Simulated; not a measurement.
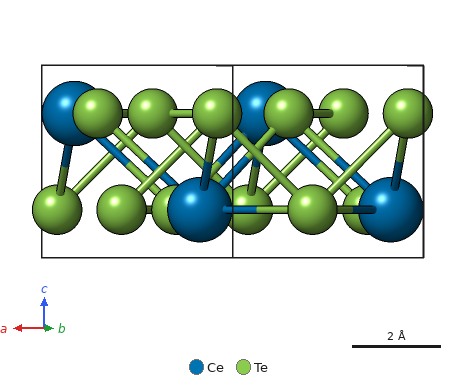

Ball-and-stick drawing of the structure, looking along [110]. Lines trace the edges of the conventional unit cell.

Cell dimensions are a = 4.44 Å, b = 26.83 Å, c = 4.41 Å, α = 90.00°, β = 90.00°, γ = 90.00°.

The composition is CeTe$_{3}$.

What lattice type does the structure have?

Base-centred orthorhombic.

What is the topology of the bonding, in broad terms?

The contacts within bonding distance build CeTe3 layers parallel to (010).

The model was built from a structure as deposited in the Crystallography Open Database. Earlier steps of the study may have refined or changed the cell and positions. A calculation with the program used it as input.

Run time: the PBE single point behind this took 2.8 min of wall time on 4 threads of Intel Xeon Platinum 8375C (Ice Lake). Shared host; development build.
